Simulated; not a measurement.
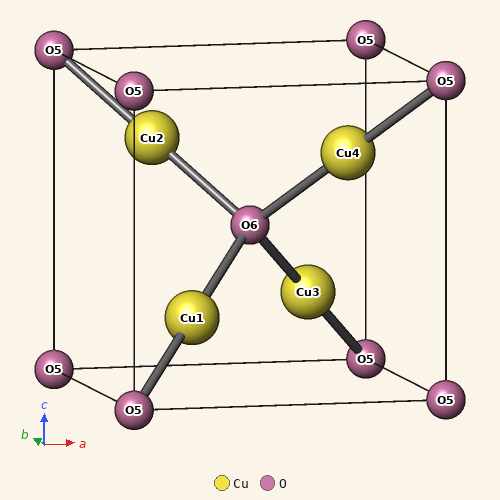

The system is Cu₂O (Pn-3m, No. 224; 6 atoms in the cell); the picture shows the reference structure. The energy is mapped over two homogeneous strains (x, y and z along the cube axes). First axis: equal engineering shear yz, xz and xy. Second axis: equal normal strain along x, y and z. Nothing is relaxed (fractional coordinates fixed). Grid: 7 × 7 points. Points are written as (first, second). All energies are given in meV/atom relative to the lowest grid point. The calculation used DFT PBE+U, scalar-relativistic, plane waves, PAW. Settings: cutoff 520 eV, k-mesh 6×6×6, gaussian smearing 0.05 eV, U_eff Cu 4 eV, no spin polarisation.

Its coordinates:

```yaml
crystal:
  lattice:
    - [4.33211, 0.00000, 0.00000]
    - [0.00000, 4.33211, 0.00000]
    - [0.00000, 0.00000, 4.33211]
  atoms:
    - { symbol: Cu, position: [0.25000, 0.25000, 0.25000] }
    - { symbol: Cu, position: [0.25000, 0.75000, 0.75000] }
    - { symbol: Cu, position: [0.75000, 0.75000, 0.25000] }
    - { symbol: Cu, position: [0.75000, 0.25000, 0.75000] }
    - { symbol: O, position: [0.00000, 0.00000, 0.00000] }
    - { symbol: O, position: [0.50000, 0.50000, 0.50000] }
```

The input of one point:

```yaml
crystal:
  lattice:
    - [4.3321119346, 0.0, 0.0]
    - [0.0, 4.3321119346, 0.0]
    - [0.0, 0.0, 4.3321119346]
  atoms:
    - { symbol: Cu, position: [0.25, 0.25, 0.25] }
    - { symbol: Cu, position: [0.25, 0.75, 0.75] }
    - { symbol: Cu, position: [0.75, 0.75, 0.25] }
    - { symbol: Cu, position: [0.75, 0.25, 0.75] }
    - { symbol: O, position: [0.0, 0.0, 0.0] }
    - { symbol: O, position: [0.5, 0.5, 0.5] }
basis:
  ecutwfc: 520.0
kpoints:
  mp_grid: { grid: [6, 6, 6] }
hamiltonian:
  xc: pbe
  pseudopotentials: { kind: paw, paw: { folder: soft_1 } }
  hubbard: { sites: [{ species: Cu, l: d, u_eff: 4.0 }] }
scf:
  occupations: { method: gaussian, width: 0.05 }
output:
  forces: true
  stress: true
  eigenvalues: true
```

Range: equal engineering shear yz, xz and xy from −4.00 to 4.00 %; equal normal strain along x, y and z from −3 to 3 %.

> What will the energy surface look like?

The lowest grid point is at (0.00 %, 0 %). It is the only kind of minimum in the scanned range. The highest grid point, (−4.00 %, −3 %), lies 59.4 meV/atom above the lowest. Round the minimum the two coordinates are nearly uncoupled. The gap on the k-mesh is 0.7 eV at the lowest point and runs from 0.5 to 0.9 eV over the map.

```
second ↓, first →  −4.00  −2.67  −1.33  0.00  1.33  2.67  4.00
                3   39.7   34.5   31.6  30.8  31.5  33.7  37.1
                2   24.5   18.5   15.2  14.1  15.1  17.7  21.6
                1   15.6    8.7    4.8   3.6   4.7   7.8  12.4
                0   13.7    5.8    1.4   0.0   1.2   4.8  10.3
               −1   19.7   10.7    5.7   4.1   5.5   9.6  16.0
               −2   34.6   24.4   18.6  16.8  18.5  23.2  30.5
               −3   59.4   47.8   41.2  39.2  41.1  46.5  54.9
```

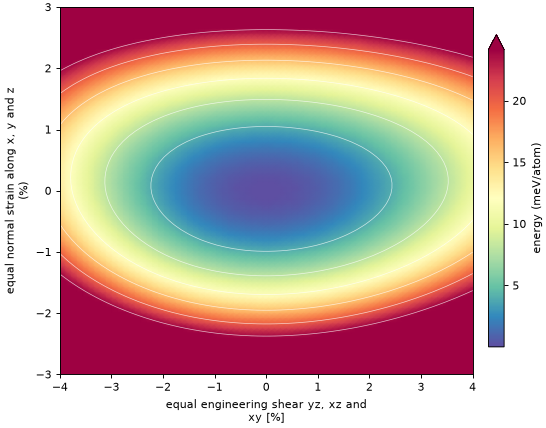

The picture shows a smooth colour map with a few white contour lines, one colour for all values above the top of the scale. Between grid points the surface is interpolated.

Each point was launched as `dft run input.yaml --threads 2 --pin off --max-ram 4096MiB --backend cpu --events-out ev --progress --plain --runs-dir out`. Time for the 49 points that were run: 13 min on 2 threads of Arm Neoverse N1, with other jobs on the host.
